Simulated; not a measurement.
Density-of-states calculation of Fe2Si (part 3 of 3)

Continued. System: Fe2Si (6 atoms in the cell). Method: DFT HSE06 form with exact-exchange fraction 0.1, scalar-relativistic, plane waves, PAW, spin-polarised; cutoff 420 eV, 6×6×4 k-mesh, Gaussian smearing of 0.05 eV, collinear spins. The structure derives from an entry of the Crystallography Open Database.

Geometry of the input (Å; fractional positions):
```
4.0699  -0.0000  0.0000
-2.0349  3.5246  0.0000
0.0000  0.0000  5.0404
Fe 0.0000  0.0000  0.0000
Fe 0.0000  0.0000  0.5000
Fe 0.3333  0.6667  0.8173
Fe 0.6667  0.3333  0.1827
Si 0.3333  0.6667  0.3108
Si 0.6667  0.3333  0.6892
```

```
hybrid outer 8: dexx = +3.540e-9 eV, tail = 5.31e-10 eV, Δε = 9.16e-5 eV (about 1.31e-5 eV left of the loop's levels), ΔF = 8.63e-5 eV/Å (tail 9.73e-5)
at 3 of the mixer's solves, all of them in the SCFs whose states led to this one, it left a direction of its history that read negative out of its fit and stepped the other way along it
this state was not tested for a lower state beside it, because the functional holds exact exchange (a hybrid, or Hartree-Fock), whose exchange loop this test does not read (fock_operator); the stability check (scf.self_checks: high) cannot read this state: a pseudopotential is PAW: the check reads norm-conserving sets alone
hybrid SCF converged: 8 outer / 115 inner (+43 warm-up), last move |dexx| = 3.54e-9 eV, tail = 5.31e-10 eV
Magnetization: 8.8284 μB (40.4142 up, 31.5858 down)
Absolute magnetization: 10.2480 μB (∫|ρ↑−ρ↓|, with the PAW one-centre terms)
Spin contamination: 0.3930 ħ² per cell (⟨S²⟩ above its minimum at these occupations)
Per-site moments (μB) at R_I (Å): [(2.857336191001334, 1.03958814708375), (2.330349782598997, 1.03958814708375), (2.1337890900399956, 1.00520822455782), (2.133789090039995, 1.00520822455782), (-0.13647646019073784, 1.00520822455782), (-0.1364764601907377, 1.00520822455782)]
Free energy (F): -19192.271736 eV
Frozen-core exchange: fock
Harris-Foulkes:  -19192.271736 eV  (|F-HF|=3.64e-11)
Internal energy: -19192.268778 eV  (E = F + TS)
E sigma→0 (E₀):  -19192.270257 eV
Entropy (-TS):   -0.002958 eV (-0.493 meV/atom)
Fermi energy:    16.106038 eV
--- Per-component energies (eV) ---
  E_band       = -1010.072666
  E_kinetic    = 1489.640142
  E_local      = -10215.468000  (includes V_loc(G=0)·N_el)
  E_nonlocal   = 929.785880
  E_hartree    = 4389.411728
  E_xc         = -537.760941
  E_vxc        = -645.910829  (∫ρ·V_xc dr)
  E_exx        = -122.587587  (= α·E_x^exact, valence–valence)
  E_paw        = -6418.098831  (= ΣΔE_a)
  E_vpaw       = -1101.771026  (= ΣTr[D̂ρ^β])
  E_aug_tail   = 0.003322  (compensation charges beyond the density's cutoff)
  E_ewald      = -8706.815352
  E_core_change = -0.379139  (= ΣΔE_core)
  E_smearing   = -0.002958  (= −TS)
  E_closure    = 0.000000  (closes the sum)
  Σ components = -19192.271736   (vs F -19192.271736, Δ=0.00e0)
--- Forces (eV/Å), atoms counted from 1 ---
  atom   1  Fe     0.00000000    -0.00000000     0.00000000
  atom   2  Fe     0.00000000     0.00000000     0.00000000
  atom   3  Fe    -0.00000000     0.00000000    -0.72466209
  atom   4  Fe     0.00000000    -0.00000000     0.72466209
  atom   5  Si    -0.00000000    -0.00000000    -0.34962140
  atom   6  Si     0.00000000     0.00000000     0.34962140
  max |Σ_I F_I| component: 5.55e-17 eV/Å
--- Stress (GPa, compression-positive) ---
       -9.079742       0.000000      -0.000000
        0.000000      -9.079742       0.000000
       -0.000000       0.000000      -9.613999
  P = ⅓ Tr σ = -9.2578 GPa (-92.578 kbar)
--- Band table (eV; the first three rows and the last of 48) ---
  k-point 0 ↑: bands = ["-75.1661", "-74.5243", "-74.2504", "-74.2472", "-40.6539", "-40.6539", "-40.6148", "-40.0947", "-40.0947", "-39.8925", "-39.8773", "-39.7844", "-39.6534", "-39.6534", "-39.6299", "-39.6299", "3.6508", "8.1589", "9.7211", "10.3889", "10.3889", "11.4058", "11.4058", "11.5187", "11.8985", "11.8985", "12.0638", "12.0638", "13.4734", "13.4734", "13.5071", "13.5071", "13.7631", "13.8539", "13.8539", "14.1222", "14.5533", "14.5533", "15.7734", "17.8016", "18.4766", "18.4766", "18.6798", "18.6798", "20.5017", "21.1099", "21.1099", "21.2297", "25.0491", "25.0491", "25.1206", "25.1206", "25.4099", "25.9299", "25.9299", "26.1397"]
  k-point 1 ↑: bands = ["-75.1659", "-74.5245", "-74.2505", "-74.2472", "-40.6538", "-40.6538", "-40.6076", "-40.0950", "-40.0950", "-39.8942", "-39.8755", "-39.7925", "-39.6529", "-39.6529", "-39.6303", "-39.6303", "3.9962", "7.0168", "10.3490", "10.4795", "10.4795", "11.1128", "11.1128", "11.7721", "11.9359", "11.9359", "12.1937", "12.1937", "13.3894", "13.3894", "13.4719", "13.6089", "13.6089", "14.0068", "14.0068", "14.0777", "14.4809", "14.4809", "16.7553", "17.5797", "18.6381", "18.6381", "18.8758", "18.8758", "19.9090", "20.5755", "20.5755", "22.1309", "22.9126", "22.9126", "23.7161", "26.6005", "26.6005", "27.0766", "28.0241", "28.3088"]
  k-point 2 ↑: bands = ["-75.1658", "-74.5246", "-74.2505", "-74.2471", "-40.6536", "-40.6536", "-40.6002", "-40.0952", "-40.0952", "-39.8959", "-39.8736", "-39.8009", "-39.6525", "-39.6525", "-39.6307", "-39.6307", "4.6149", "5.8978", "10.7153", "10.7153", "10.7516", "10.7516", "10.7598", "12.0257", "12.0257", "12.1117", "12.1389", "12.1389", "13.3083", "13.5403", "13.5403", "13.6136", "13.6136", "13.6693", "14.0698", "14.0698", "14.4157", "14.4157", "16.9305", "18.9121", "18.9121", "19.0602", "19.0602", "19.0716", "19.7227", "20.1794", "20.1794", "21.4080", "21.7828", "21.7828", "22.8882", "25.5966", "28.2366", "28.2366", "30.5731", "30.5731"]
  k-point 23 ↓: bands = ["-71.5067", "-71.4828", "-71.4828", "-71.4363", "-37.0118", "-37.0118", "-36.9539", "-36.9539", "-36.9233", "-36.9073", "-36.9016", "-36.9016", "-36.7835", "-36.7609", "-36.7475", "-36.7475", "7.0247", "7.0247", "9.8744", "9.8744", "10.0455", "11.2564", "13.8320", "13.8320", "14.4066", "14.6729", "14.7623", "14.7623", "15.2210", "15.2210", "15.4471", "16.0444", "16.4283", "16.4283", "17.3266", "17.7751", "17.7751", "17.9530", "17.9530", "18.3894", "18.5404", "18.5404", "22.5311", "22.5311", "23.4219", "23.4219", "23.6330", "24.4946", "24.6100", "24.6100", "25.1261", "26.6102", "26.6102", "26.7488", "32.0597", "32.0939"]
--- Löwdin populations: 6 sites ---
  site symbol       q [e]    m [muB]
     0     Fe     15.4485     2.8759
     1     Fe     15.5573     2.3452
     2     Fe     15.6290     2.1676
     3     Fe     15.6290     2.1676
     4     Si      4.4377    -0.2488
     5     Si      4.4377    -0.2488
  spilling = 0.011955 (of n_electrons = 72.000000)
```

File populations.tsv
```
# site	symbol	l	j	q_up	q_dn
# orbitals = lowdin
# n_electrons = 72.000000
# spilling = 0.011955
0	Fe	0_3S	-	0.991592	0.992105
0	Fe	0_4S	-	0.338464	0.360153
0	Fe	1_3P	-	2.998199	2.997915
0	Fe	2_3D	-	4.833913	1.936139
1	Fe	0_3S	-	0.989293	0.990098
1	Fe	0_4S	-	0.289022	0.307489
1	Fe	1_3P	-	2.997456	2.997637
1	Fe	2_3D	-	4.675469	2.310816
2	Fe	0_3S	-	0.988439	0.989252
2	Fe	0_4S	-	0.300704	0.302100
2	Fe	1_3P	-	2.996764	2.997002
2	Fe	2_3D	-	4.612417	2.442356
3	Fe	0_3S	-	0.988439	0.989252
3	Fe	0_4S	-	0.300704	0.302100
3	Fe	1_3P	-	2.996764	2.997002
3	Fe	2_3D	-	4.612417	2.442356
4	Si	0_3S	-	0.662860	0.683366
4	Si	1_3P	-	1.431610	1.659869
5	Si	0_3S	-	0.662860	0.683366
5	Si	1_3P	-	1.431610	1.659869
```

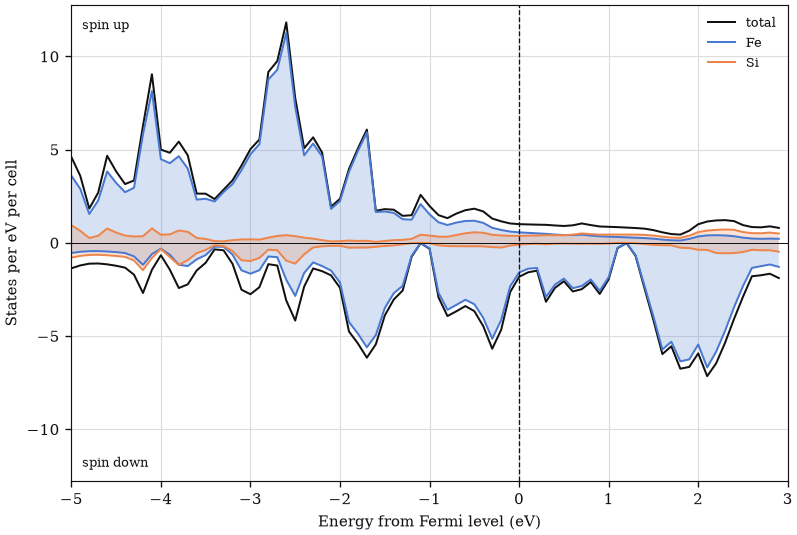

Density of states (projected on Löwdin-orthogonalised atomic shells), with energies from the Fermi level. There are states at the Fermi level: a metal at this level of theory.

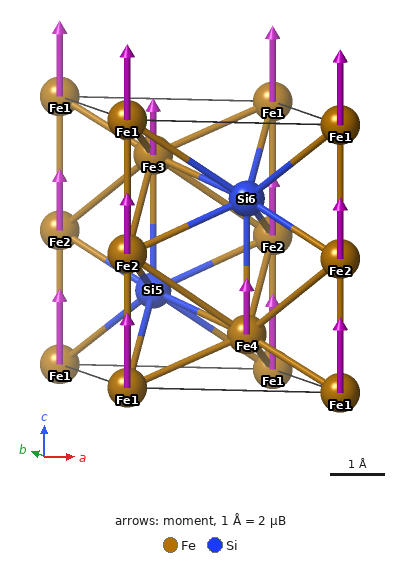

Magnetic moments of the sites as pink arrows (ball-and-stick view of the cell of the calculation, seen slightly off an axis; atoms are numbered from 1 in the order of the input); small moments hardly show. The run is collinear, so the axis drawn is arbitrary. Site moments: Fe1 (2.86 μB); Fe2 (2.33 μB); Fe3, Fe4 (2.13 μB); Si5, Si6 (−0.14 μB). They are counted near the atoms and needn't add up to the moment of the cell.

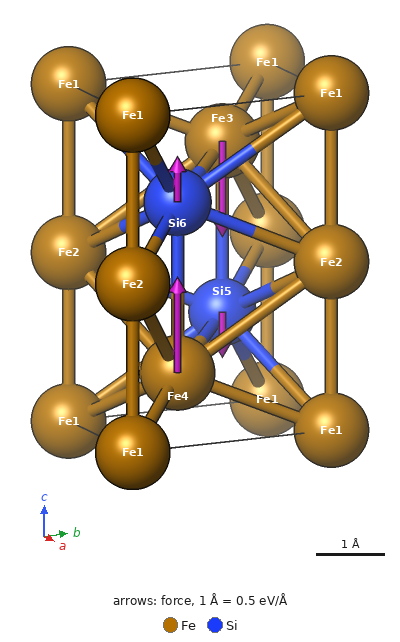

Forces on the atoms as pink arrows (ball-and-stick view of the cell of the calculation, seen slightly off an axis; atoms are numbered from 1 in the order of the input). The largest act on Fe3, Fe4 (0.72 eV/Å); Si5, Si6 (0.35 eV/Å). The geometry is not a stationary point of this energy.

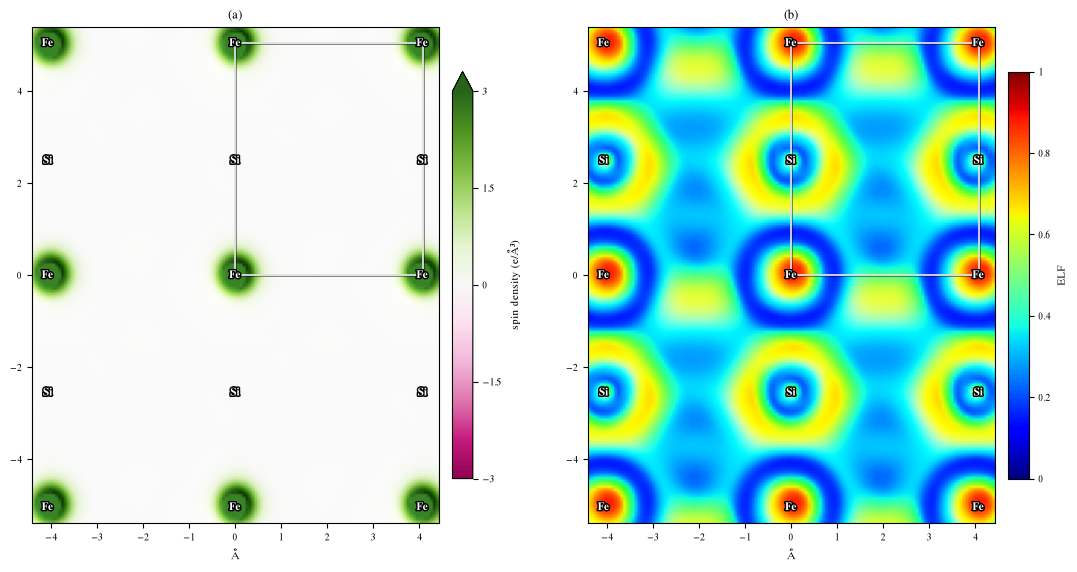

(a) spin density (up minus down); (b) electron localisation function on the (100) plane of the conventional cell. Fe–Si (2.49 Å): the ELF is about 0.40 at the midpoint. Fe–Si (2.55 Å): the ELF is about 0.45 at the midpoint. The strong features right at Fe lie inside the PAW spheres (semicore, d or f shells) and say nothing about bonding. The cell of the calculation (6 atoms) carries 8.8 μB net. In a PAW calculation such maps are meaningful between the atoms, not at the nuclei.

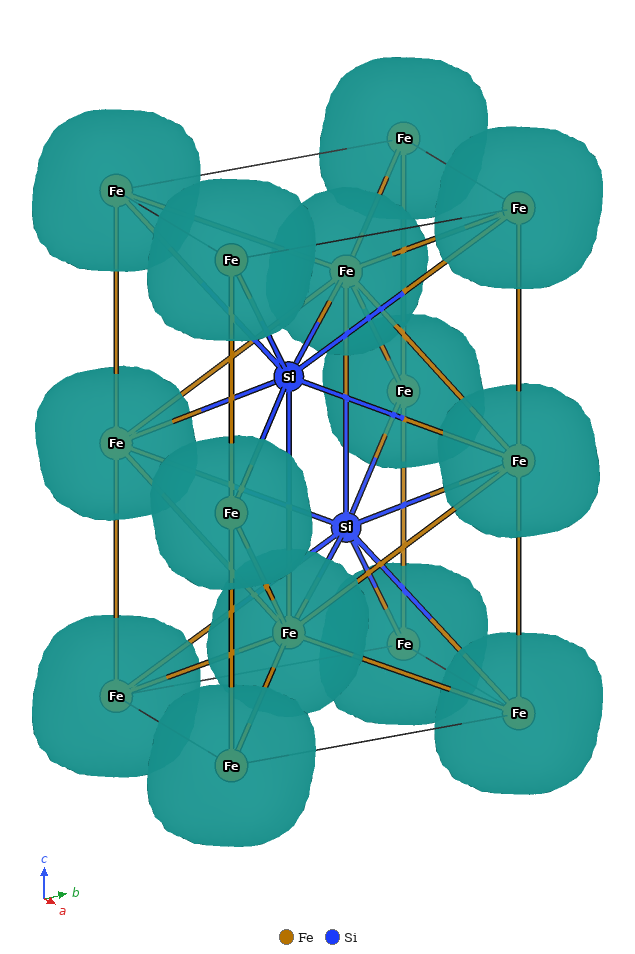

Isosurfaces of the spin density at +0.2 (teal) and −0.2 e/Å³ (pink), seen slightly off an axis. Sticks mark near contacts. The outline is the cell set on symmetry axes. The cell of the calculation (6 atoms) carries 8.8 μB net. Only one sign reaches the isovalue.

Summary

```tsv
quantity	value
outcome	converged
space group (tolerance 0.01 Å)	P-3m1 (164)
electrons treated	72
free energy	−19192.2717 eV
Fermi energy	16.106 eV
gap on the k-point mesh	none (metallic)
net moment of the cell	8.83 μB
integrated absolute moment	10.25 μB
pressure	−9.26 GPa
largest force (length of the vector)	0.725 eV/Å
wall time	3.1 min (CPU time 12 min)
peak memory	2.3 GiB
```

Remarks

The program warns: no lower state was ruled out; the exchange loop's threshold is looser than advised for the stress; the SCF threshold is looser than advised for the printed stress. The cell is under a tension of 9.3 GPa at this level, so it is not at its volume of zero pressure.

Hardware used: 4 threads of Arm Neoverse V2. The host was shared with other jobs. The program was a development build.
